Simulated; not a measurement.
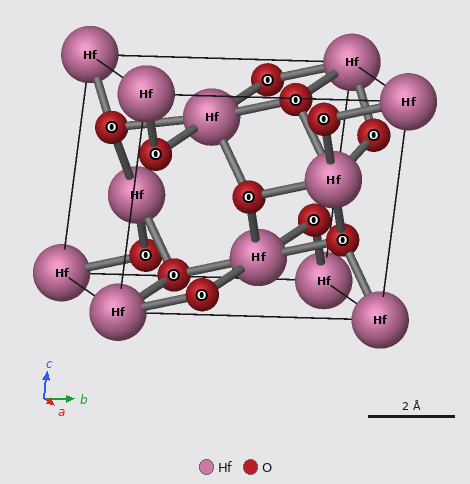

**Figure 1.** The structure (ball-and-stick view of the cell of the calculation, seen slightly off an axis). An atom can appear more than once, as a periodic image.

**Run report: Hf5O9 (charge +2), single-point calculation**

Hf5O9 (defect cell, 14 atoms in the cell, total charge +2), computed with DFT PBE, scalar-relativistic, plane waves, PAW, PAW set soft_1, no spin polarisation.

The structure derives from an entry of the Crystallography Open Database. Figures and captions count atoms from 1; the log counts them from 0 in places.

The input:
```yaml
crystal:
  lattice:
    - [-5.0981362878, 0.0, 0.0]
    - [-2.5490681439, 5.0981362878, -2.5490681439]
    - [-2.5490681439, -2.5490681439, -5.0981362878]
  atoms:
    - { symbol: Hf, position: [0.8, 0.8, 0.6] }
    - { symbol: Hf, position: [0.6, 0.6, 0.2] }
    - { symbol: Hf, position: [0.4, 0.4, 0.8] }
    - { symbol: Hf, position: [0.2, 0.2, 0.4] }
    - { symbol: Hf, position: [1.0, 0.0, 1.0] }
    - { symbol: O, position: [0.05, 0.3, 0.1] }
    - { symbol: O, position: [0.85, 0.1, 0.7] }
    - { symbol: O, position: [0.65, 0.9, 0.3] }
    - { symbol: O, position: [0.45, 0.7, 0.9] }
    - { symbol: O, position: [0.95, 0.7, 0.9] }
    - { symbol: O, position: [0.75, 0.5, 0.5] }
    - { symbol: O, position: [0.55, 0.3, 0.1] }
    - { symbol: O, position: [0.36667, 0.03332, 0.73334] }
    - { symbol: O, position: [0.15, 0.9, 0.3] }
total_charge: 2
basis:
  ecutwfc: 420
kpoints:
  mp_grid: { grid: [4, 4, 4] }
hamiltonian:
  xc: pbe
  pseudopotentials: { kind: paw, paw: { folder: soft_1 } }
scf:
  occupations: { method: gaussian, width: 0.05 }
output:
  forces: true
  stress: true
  eigenvalues: true
  write_density: true
  write_potential: true
  elf: true
  volumetric_format: npy
```

Run as:
```bash
dft run input.yaml --threads 4 --pin off --max-ram 8192MiB --backend cpu --events-out ev --progress --plain --runs-dir out
```

Output:
```
Engine: dft, aarch64-unknown-linux-gnu
Pseudopotentials: kind: paw
Pseudopotential: Hf, paw, valence charge 26, recommended cutoff 420 eV (normal), [file]
Pseudopotential: O, paw, valence charge 6, recommended cutoff 420 eV (normal), [file]
Functional definition: PBE
  parameter kappa = 0.804
  parameter beta = 0.06672455060314922
  exchange = pbe_x(kappa = kappa, mu = beta*pi^2/3)
  correlation = pbe_c(beta = beta)
Crystal: 14 atoms, lattice volume = 165.632 Å³
Basis set: ecut = 420 eV, 3269 PW (Γ), exchange–correlation on 72×90×90 points (8 copies of the dense FFT grid, shifted against one another)
Bands: 110, of which v1, the nominal top of the filled ones, is band 91 counted from 1 (90 counted from 0)
Symmetry: 1 space group operations
Space group: P1 (ITA 1), of the structure as read, at distance tolerance 5.5e-5 Å
k-points: 36 of 64 (time reversal used)
Non-local potential: Hf, projectors of the file, l = 0: 3, l = 1: 2, l = 2: 2, l = 3: 3
Non-local potential: O, projectors of the file, l = 0: 2, l = 1: 2, l = 2: 1
PAW form: soft (Blöchl's): semilocal exchange-correlation on the pseudo side does not see the compensation charge
PAW one-centre angular grid: Hf, 590 points (default); XC on 64 Gauss nodes
PAW one-centre angular grid: O, 110 points (default); XC on 64 Gauss nodes
Initial density: superposition of atomic densities (chi_scale 0.1, normalization cell, long waves kept (reshape's long-wave potential 0.11 eV rms))
Initial wavefunctions: pseudopotential atomic-orbital guess
Functional: x = pbe(κ = 0.804, μ = 0.2195149727645171), c = pbe(β = 0.06672455060314922)
SCF iter   1: F=—  HF=-83781.596719 eV  |F-HF|=—  |Δ(HF+E_count)|=         —  Δρ=1.38e-1  dr2=2.81e1  ethr=3.10e-3  ⟨swp⟩=5.7  Hψ=11810  notcnv=0  defer=253
preconditioner: auto → Resta (q_TF=auto, 2.771 Å⁻¹)  ε∞=4.6  [insulator: Δε(μ)=0.726 eV  Ē_g=19.915 eV  σ=0.050 eV  W_gap=1.00  n_scr=62 (ndim 8)  ℏωp=37.8 eV  f_vac=0.002  D(μ)=0.00/eV (n_scr^D=0)  ε∞_Penn≈4.6]
SCF iter   2: F=—  HF=-83773.040440 eV  |F-HF|=—  |Δ(HF+E_count)|=    8.56e0  Δρ=5.87e-2  dr2=6.10e0  ethr=3.10e-3  ⟨swp⟩=3.0  Hψ=8251  notcnv=0  defer=479
SCF iter   3: F=—  HF=-83770.564408 eV  |F-HF|=—  |Δ(HF+E_count)|=    2.48e0  Δρ=2.00e-2  dr2=8.87e-1  ethr=3.10e-3  ⟨swp⟩=2.4  Hψ=6800  notcnv=0  defer=479
SCF iter   4: F=—  HF=-83770.167617 eV  |F-HF|=—  |Δ(HF+E_count)|=   3.97e-1  Δρ=1.09e-2  dr2=1.65e-1  ethr=4.87e-4  ⟨swp⟩=3.0  Hψ=7167  notcnv=0  defer=479
SCF iter   5: F=—  HF=-83770.264473 eV  |F-HF|=—  |Δ(HF+E_count)|=   9.69e-2  Δρ=3.57e-3  dr2=2.76e-2  ethr=9.08e-5  ⟨swp⟩=2.2  Hψ=6973  notcnv=0  defer=479
SCF iter   6: F=—  HF=-83770.263565 eV  |F-HF|=—  |Δ(HF+E_count)|=   9.09e-4  Δρ=1.13e-3  dr2=2.56e-3  ethr=1.52e-5  ⟨swp⟩=2.4  Hψ=6334  notcnv=0  defer=479
SCF iter   7: F=—  HF=-83770.267554 eV  |F-HF|=—  |Δ(HF+E_count)|=   3.99e-3  Δρ=6.37e-4  dr2=5.41e-4  ethr=1.41e-6  ⟨swp⟩=2.1  Hψ=6760  notcnv=0  defer=479
SCF iter   8: F=—  HF=-83770.267389 eV  |F-HF|=—  |Δ(HF+E_count)|=   1.66e-4  Δρ=3.04e-4  dr2=1.49e-4  ethr=2.97e-7  ⟨swp⟩=3.0  Hψ=7061  notcnv=0  defer=479
SCF iter   9: F=—  HF=-83770.267480 eV  |F-HF|=—  |Δ(HF+E_count)|=   9.15e-5  Δρ=7.70e-5  dr2=1.05e-5  ethr=8.21e-8  ⟨swp⟩=2.0  Hψ=6757  notcnv=0  defer=479
SCF iter  10: F=—  HF=-83770.267247 eV  |F-HF|=—  |Δ(HF+E_count)|=   2.33e-4  Δρ=2.75e-5  dr2=1.14e-6  ethr=5.74e-9  ⟨swp⟩=2.0  Hψ=7097  notcnv=0  defer=479
SCF iter  11: F=—  HF=-83770.267249 eV  |F-HF|=—  |Δ(HF+E_count)|=   1.42e-6  Δρ=8.20e-6  dr2=1.12e-7  ethr=6.28e-10  ⟨swp⟩=2.3  Hψ=6715  notcnv=0  defer=479
SCF iter  12: F=-83770.267249 eV  HF=-83770.267249 eV  |F-HF|=3.19e-8  |Δ(HF+E_count)|=   3.79e-8  Δρ=3.39e-6  dr2=1.74e-8  ethr=5.49e-11  ⟨swp⟩=21.4  Hψ=43250  notcnv=0
SCF 1 converged in 12 iterations: F = -83770.267249 eV  dr2 = 1.74e-8
  Residual-converged pass: ⟨swp⟩=1.1  Hψ=4106  notcnv=0  max |occ|·‖R‖ = 7.1e-9 eV (tolerance 1.0e-8 eV)  dr2=1.74e-8  dr2_onsite=4.30e-8  max |Δocc| = 3.9e-20
  greatest PAW one-centre occupation: 0.999 electrons in one spin orbital (limit 2), on the Hf atom at site 4 (counted from 0), in its partial waves of l = 0
```

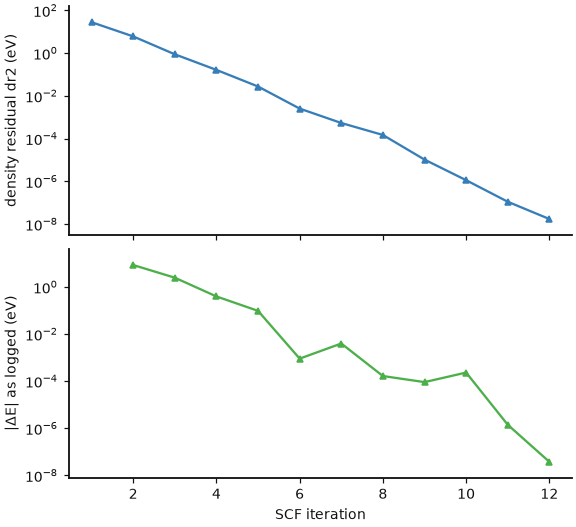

**Figure 2.** Convergence of the self-consistent field: density residual dr2 and size of the energy change against the SCF iteration. The residual falls at every step.

```
SCF converged after 12 iterations
Free energy (F): -83770.267249 eV
Harris-Foulkes:  -83770.267249 eV  (|F-HF|=3.19e-8)
Internal energy: -83770.267249 eV  (E = F + TS)
E sigma→0 (E₀):  -83770.267249 eV
Fermi energy:    14.433956 eV
--- Per-component energies (eV) ---
  E_band       = -165.709751
  E_kinetic    = 3492.720777
  E_local      = -35676.614638  (includes V_loc(G=0)·N_el)
  E_nonlocal   = 780.020854
  E_hartree    = 16987.791809
  E_xc         = -1952.012082
  E_vxc        = -2064.063549  (∫ρ·V_xc dr)
  E_paw        = -39946.662663  (= ΣΔE_a)
  E_vpaw       = -673.364680  (= ΣTr[D̂ρ^β])
  E_aug_tail   = 0.008090  (compensation charges beyond the density's cutoff)
  E_ewald      = -27455.519397
  E_smearing   = -0.000000  (= −TS)
  E_closure    = -0.000000  (closes the sum)
  E_deformation_potential = 45.180845  (in the stress; not in F)
  Σ components = -83770.267249   (vs F -83770.267249, Δ=0.00e0)
--- Forces (eV/Å), atoms counted from 1 ---
  atom   1  Hf     1.41445152     1.44820229    -1.65341461
  atom   2  Hf    -2.00519825     2.76379815     2.47081810
  atom   3  Hf    -2.68883356    -2.18838434    -3.12539974
  atom   4  Hf     2.55072651    -2.65187064     3.02390614
  atom   5  Hf     0.86489510    -0.85649067    -0.82520602
  atom   6  O     -0.22594805    -0.00821421    -0.09879026
  atom   7  O      0.01034518     0.77219055    -0.11694392
  atom   8  O      0.22350697    -0.01055592    -0.33578864
  atom   9  O      0.21523117    -2.78243109     0.33242894
  atom  10  O      0.39665656    -0.67709831     1.86612691
  atom  11  O      0.06398607    -0.22843585     0.09362310
  atom  12  O      0.51140743     0.38943823    -1.88534332
  atom  13  O     -0.75489665     5.64613106     0.74725092
  atom  14  O     -0.57631144    -1.61626844    -0.49330450
  max |Σ_I F_I| component: 3.69e-5 eV/Å
--- Stress (GPa, compression-positive) ---
        6.127613      -0.407437      -2.750143
       -0.407437       9.463046       0.607897
       -2.750143       0.607897       4.370894
  P = ⅓ Tr σ = 6.6539 GPa (66.539 kbar)
--- Band table (eV; the first three rows and the last of 36) ---
  k-point 0: bands = ["-47.4116", "-47.3698", "-47.1136", "-46.7908", "-46.3101", "-16.1901", "-16.1455", "-15.9959", "-15.9911", "-15.9319", "-15.9208", "-15.8239", "-15.7026", "-15.6848", "-15.6507", "-15.4136", "-15.3956", "-15.0799", "-15.0046", "-14.9974", "-4.3793", "-3.1931", "-2.9585", "-2.8660", "-2.8165", "-2.4377", "-2.3577", "-2.2466", "-1.6945", "2.6588", "2.6632", "2.6768", "2.6993", "2.7031", "2.7059", "2.7083", "2.7210", "2.7470", "2.7499", "2.7665", "2.7757", "2.8078", "2.8287", "2.9773", "2.9799", "2.9823", "3.0168", "3.0188", "3.0775", "3.0986", "3.3178", "3.3215", "3.3303", "3.3540", "3.3570", "3.4056", "3.4273", "3.8449", "3.8478", "3.8586", "3.8637", "3.8729", "3.8760", "3.9127", "8.8261", "8.9486", "8.9976", "9.0397", "9.1849", "9.3819", "9.4511", "9.5445", "9.6575", "9.8064", "10.0634", "10.8804", "10.9955", "11.1153", "11.2927", "11.9906", "12.0784", "12.4991", "12.6515", "12.8791", "13.0512", "13.1634", "13.3441", "13.3789", "13.4832", "13.6395", "13.7803", "14.6624", "17.4205", "17.8359", "18.0351", "18.0934", "18.3474", "18.9471", "19.0446", "19.2327", "19.5334", "19.7634", "20.1552", "20.2631", "20.5013", "20.7233", "20.8721", "21.1967", "21.3702", "21.5632"]
  k-point 1: bands = ["-47.4115", "-47.3699", "-47.1136", "-46.7908", "-46.3101", "-16.1932", "-16.1398", "-16.0203", "-15.9835", "-15.9285", "-15.8936", "-15.8416", "-15.7152", "-15.6766", "-15.6443", "-15.4129", "-15.3902", "-15.0875", "-15.0042", "-14.9989", "-4.1919", "-3.2922", "-3.0546", "-2.8853", "-2.8133", "-2.4087", "-2.3464", "-2.2166", "-1.7953", "2.6589", "2.6633", "2.6768", "2.6998", "2.7027", "2.7058", "2.7101", "2.7191", "2.7469", "2.7492", "2.7670", "2.7765", "2.8077", "2.8254", "2.9769", "2.9803", "2.9820", "3.0164", "3.0189", "3.0775", "3.0961", "3.3172", "3.3213", "3.3295", "3.3533", "3.3568", "3.4056", "3.4233", "3.8451", "3.8469", "3.8582", "3.8636", "3.8720", "3.8761", "3.9041", "8.3065", "9.0496", "9.1437", "9.1829", "9.2652", "9.4008", "9.5219", "9.5876", "9.9098", "10.1190", "10.4248", "10.5379", "10.9553", "11.1007", "11.3918", "11.7180", "12.0730", "12.2992", "12.4559", "12.7694", "12.8749", "13.0220", "13.3320", "13.3999", "13.5128", "13.7429", "13.9675", "14.7954", "17.3704", "17.6102", "18.0142", "18.3274", "18.5213", "18.9179", "19.0642", "19.3125", "19.4219", "19.7730", "20.2199", "20.2957", "20.4637", "20.8309", "20.9526", "21.2848", "21.3489", "21.7010"]
  k-point 2: bands = ["-47.4114", "-47.3700", "-47.1136", "-46.7908", "-46.3101", "-16.1975", "-16.1340", "-16.0362", "-15.9710", "-15.9159", "-15.8932", "-15.8546", "-15.7158", "-15.6805", "-15.6377", "-15.4100", "-15.3864", "-15.0972", "-15.0063", "-14.9960", "-3.7851", "-3.6716", "-3.0932", "-2.8958", "-2.8260", "-2.3753", "-2.3023", "-2.1739", "-1.9350", "2.6589", "2.6634", "2.6769", "2.7006", "2.7018", "2.7072", "2.7109", "2.7169", "2.7469", "2.7488", "2.7673", "2.7775", "2.8076", "2.8220", "2.9766", "2.9804", "2.9821", "3.0159", "3.0190", "3.0775", "3.0938", "3.3164", "3.3211", "3.3289", "3.3522", "3.3570", "3.4057", "3.4194", "3.8443", "3.8467", "3.8578", "3.8635", "3.8714", "3.8763", "3.8961", "8.0269", "8.9046", "9.0890", "9.4100", "9.4792", "9.6526", "9.7280", "9.7817", "9.8843", "10.1827", "10.7057", "10.8181", "10.8883", "11.0464", "11.2265", "11.2971", "11.7517", "11.9552", "12.4955", "12.6564", "12.8474", "13.0890", "13.2512", "13.4607", "13.5369", "13.6990", "14.2055", "14.8895", "17.3000", "17.4543", "18.1148", "18.4475", "18.7040", "18.8285", "19.0574", "19.3596", "19.4378", "19.7350", "20.1644", "20.2181", "20.5191", "20.8616", "21.0312", "21.4373", "21.5735", "21.7247"]
  k-point 35: bands = ["-47.4114", "-47.3699", "-47.1136", "-46.7908", "-46.3101", "-16.1871", "-16.1390", "-16.0449", "-16.0030", "-15.9192", "-15.8902", "-15.8468", "-15.6845", "-15.6700", "-15.6556", "-15.4148", "-15.3977", "-15.0741", "-15.0062", "-15.0048", "-3.5947", "-3.4891", "-3.2218", "-2.9383", "-2.9088", "-2.4148", "-2.3331", "-2.2544", "-2.0346", "2.6583", "2.6623", "2.6783", "2.6973", "2.7030", "2.7074", "2.7093", "2.7193", "2.7443", "2.7505", "2.7664", "2.7756", "2.8084", "2.8258", "2.9742", "2.9791", "2.9823", "3.0147", "3.0189", "3.0778", "3.0888", "3.3153", "3.3214", "3.3295", "3.3509", "3.3560", "3.4062", "3.4152", "3.8446", "3.8462", "3.8576", "3.8637", "3.8692", "3.8764", "3.8905", "9.0014", "9.3217", "9.3941", "9.4819", "9.5668", "9.8270", "9.8894", "9.9256", "10.1075", "10.3846", "10.4595", "10.8185", "10.9117", "10.9557", "11.1398", "11.5801", "11.7262", "11.7874", "11.9593", "12.3152", "12.3813", "12.5596", "12.8845", "12.9618", "13.2175", "13.3544", "13.7566", "15.5584", "17.4044", "17.6748", "18.0071", "18.6173", "18.6375", "18.6902", "18.9260", "19.2038", "19.4496", "19.5215", "19.7827", "20.2083", "20.8335", "21.0434", "21.0656", "21.3920", "21.4557", "21.6708"]
```

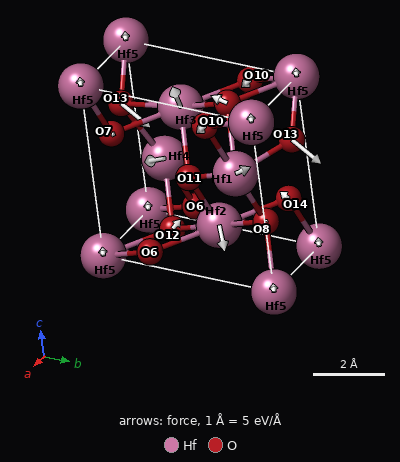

**Figure 3.** Forces on the atoms as white arrows (ball-and-stick view of the cell of the calculation, seen slightly off an axis; atoms are numbered from 1 in the order of the input); the smallest are left out. The largest act on O13 (5.75 eV/Å); Hf4 (4.76 eV/Å); Hf3 (4.67 eV/Å); Hf2 (4.21 eV/Å), among others. The geometry is not a stationary point of this energy.

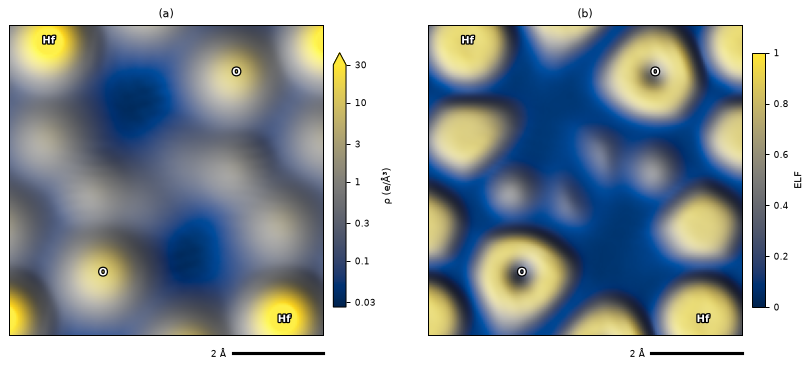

**Figure 4.** (a) valence pseudo-density; (b) ELF on the (110) plane of the calculation cell. Atoms in the plane: Hf and O. Away from the nuclei the density in this plane falls to 0.03 e/Å³ at its lowest. The strong features right at Hf lie inside the PAW spheres (semicore, d or f shells) and say nothing about bonding. The plotted fields are those of the smooth pseudo-waves, so they aren't physical inside the PAW spheres.

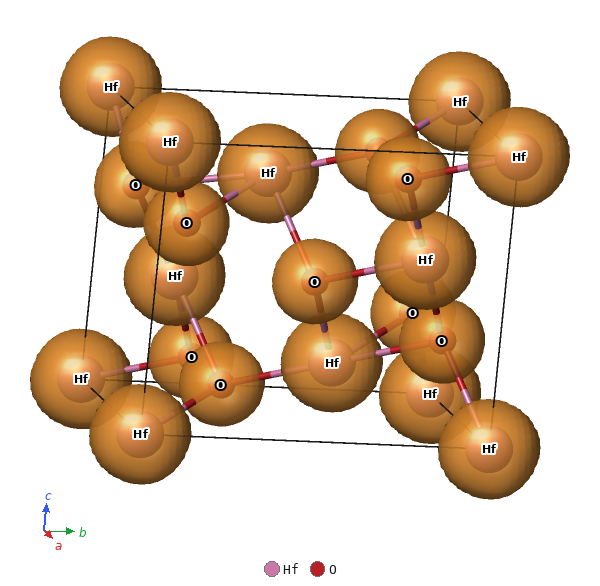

**Figure 5.** Isosurface of the valence electron density at 1 e/Å³ (orange), seen slightly off an axis. Sticks mark near contacts. The outline is the calculation cell. At this value the density breaks into separate islands; it holds about 80 % of the electrons treated as valence (semicore included). It is pinched off along the Hf–O (1.99 Å) and Hf–O (2.21 Å) contacts. On the grid the lowest density along these lines, outside the cores, is 0.86 e/Å³ (Hf–O, 1.99 Å) and 0.51 e/Å³ (Hf–O, 2.21 Å).

Summary:

```csv
quantity,value
outcome,converged
electrons treated,182
free energy,−83770.2672 eV
Fermi energy,14.434 eV
gap on the k-point mesh,0.46 eV
pressure,6.65 GPa
largest force (length of the vector),5.745 eV/Å
hardware,"4 threads of Arm Neoverse V1, 24 GiB of memory available, shared host"
wall time,39 s (CPU time 2.6 min)
peak memory,0.91 GiB
```

The cell is charged and computed with a neutralising background, so its energy and pressure depend on the cell and aren't those of a real crystal. Spin–orbit coupling is left out, which matters for Hf.
